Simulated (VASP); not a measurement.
**SnO: 7 runs along one coordinate**

System: SnO (4 atoms in the cell).
Method: Kohn-Sham DFT of a periodic cell, PBEsol, VASP PAW PBE potentials, recommended, no spin polarisation (VASP 6.6.1).

The 7 runs differ only in the geometry, by an even scaling of the cell at fixed fractional positions. The structure derives from a Materials Project entry.

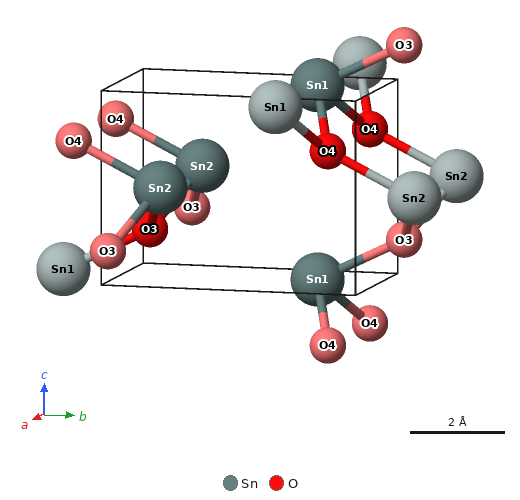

Figure 1. The structure of run 4 (ball-and-stick view of the cell of the calculation, seen slightly off an axis; neighbours outside the cell are drawn fainter; atoms are numbered from 1 in the order of the input). An atom can appear more than once, as a periodic image.

### INCAR of run 4
```
SYSTEM = SnO
  ALGO = Normal
  EDIFF = 1E-7
  ENCUT = 520
  GGA = PS
  ISIF = 2
  ISMEAR = -1
  LASPH = .True.
  LCHARG = .False.
  LREAL = .False.
  LWAVE = .False.
  NBANDS = 28
  NELM = 80
  PREC = Accurate
  SIGMA = 0.05
```

### KPOINTS of run 4
```
k-points
0
Gamma
  8 5 6
  0 0 0
```

### POSCAR of run 4
```
SnO
1.0
    3.3550050000      0.0000000000      0.0000000000
    0.0000000000      5.6741040000      0.0000000000
    0.0000000000      0.0000000000      4.2219700000
Sn O
2 2
Direct
    0.5000000000      0.7680910000      0.0131440000
    0.0000000000      0.2319090000      0.5131440000
    0.5000000000      0.1087500000      0.2368570000
    0.0000000000      0.8912500000      0.7368570000
```

Command:
```bash
cat potpaw_PBE.64/Sn_d/POTCAR potpaw_PBE.64/O/POTCAR > POTCAR
mpirun -np 1 vasp_std > vasp.out
```

Run 5 differs from it as follows:
```diff
-    3.3550050000      0.0000000000      0.0000000000
-    0.0000000000      5.6741040000      0.0000000000
-    0.0000000000      0.0000000000      4.2219700000
+    3.3772242237      0.0000000000      0.0000000000
+    0.0000000000      5.7116819428      0.0000000000
+    0.0000000000      0.0000000000      4.2499308811
```

### Results, with one run withheld

```csv
run,volume per atom (Å³),"free energy per atom, from the lowest run given (meV)",pressure (GPa),gap on the mesh (eV)
1,18.887,3.37,2.15,1.33
2,19.289,0.00,0.28,1.37
3,19.691,1.07,−1.38,1.40
4,20.093,6.09,−2.87,1.42
5,20.495,?,?,?
6,20.897,26.38,−5.39,1.47
7,21.299,40.95,−6.46,1.50
```

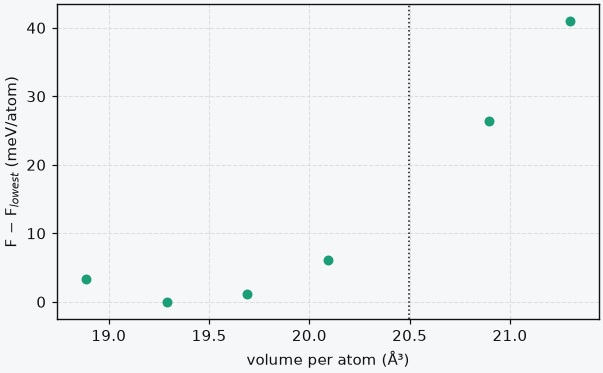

Figure 2. Free energy per atom of the runs given; the dotted line marks run 5.

Fit the runs given and predict run 5.

A cubic polynomial in V^(−2/3) (the Birch–Murnaghan form), fitted to the 6 runs given, misses them by under 0.01 meV per atom. With x = V^(−2/3) − 0.13574 Å⁻², it reads F = 4.5344 − 3292.8 x + 5.7932e+05 x² + 8.2859e+05 x³ (meV per atom). At run 5 it gives 14.65 meV per atom, and the run itself gives 14.66. The slope of the fit gives a pressure −dF/dV of −4.07 GPa there, and the run prints −4.20 GPa. The two needn't agree exactly: the fit is approximate, and the printed stress carries an error of its own. The fit has its minimum at 19.387 Å³ per atom, where V d²F/dV² gives 82.7 GPa. Cell shape and fractional positions are held, so this is the stiffness under even scaling; the relaxed bulk modulus wasn't computed and can be far lower in a crystal of layers, chains or molecules like this one. The gap on the mesh goes, without turning, from 1.33 eV in run 1 to 1.50 eV in run 7; run 5 has 1.45 eV. These are gaps of this functional on this mesh, which can miss the band edges; they aren't the measured gap.

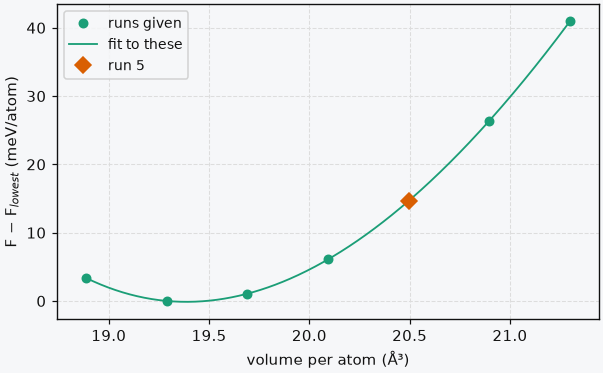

Figure 3. The fit and the withheld run.

### OSZICAR and lines of OUTCAR (run 5)
```
N       E                     dE             d eps       ncg     rms          rms(c)
DAV:   1     0.434405461526E+03    0.43441E+03   -0.20254E+04  3480   0.207E+03
DAV:   2     0.412928638750E+02   -0.39311E+03   -0.37744E+03  3568   0.536E+02
DAV:   3    -0.240375747462E+02   -0.65330E+02   -0.64368E+02  3868   0.186E+02
DAV:   4    -0.272466710737E+02   -0.32091E+01   -0.31932E+01  3912   0.450E+01
DAV:   5    -0.273258322593E+02   -0.79161E-01   -0.79144E-01  3688   0.760E+00    0.111E+01
DAV:   6    -0.239110454113E+02    0.34148E+01   -0.16184E+01  5472   0.465E+01    0.533E+00
DAV:   7    -0.238098244220E+02    0.10122E+00   -0.21248E+00  3888   0.877E+00    0.255E+00
DAV:   8    -0.237727441315E+02    0.37080E-01   -0.35965E-01  3892   0.384E+00    0.767E-01
DAV:   9    -0.237607491555E+02    0.11995E-01   -0.45906E-02  5476   0.212E+00    0.236E-01
DAV:  10    -0.237621873119E+02   -0.14382E-02   -0.82412E-03  4624   0.834E-01    0.162E-01
DAV:  11    -0.237616114019E+02    0.57591E-03   -0.26157E-03  5240   0.472E-01    0.279E-02
DAV:  12    -0.237616339788E+02   -0.22577E-04   -0.29955E-04  3696   0.121E-01    0.265E-02
DAV:  13    -0.237616321552E+02    0.18235E-05   -0.20276E-05  4048   0.308E-02    0.892E-03
DAV:  14    -0.237616315357E+02    0.61959E-06   -0.18368E-06  4516   0.897E-03    0.142E-03
DAV:  15    -0.237616314978E+02    0.37802E-07   -0.23415E-07  2764   0.494E-03
   1 F= -.23761631E+02 E0= -.23761631E+02  d E =-.238153E-07
[... from OUTCAR:]
  free energy    TOTEN  =       -23.76163150 eV
  energy without entropy =      -23.76163147  energy(sigma->0) =      -23.76163149
 E-fermi :   5.1953     XC(G=0):  -9.6689     alpha+bet :-10.6443
  free  energy   TOTEN  =       -23.7616314978 eV
  energy  without entropy=      -23.7616314740  energy(sigma->0) =      -23.76163149
```

Wall times with 4 atoms in the input: PBEsol equation of state (6 runs), 42 to 61 s each; PBEsol single point, 54 s. They ran on one MPI rank of Intel Xeon 6975P-C (Granite Rapids). Each time covers all that its run computed. The hosts were shared, so the times are rough.
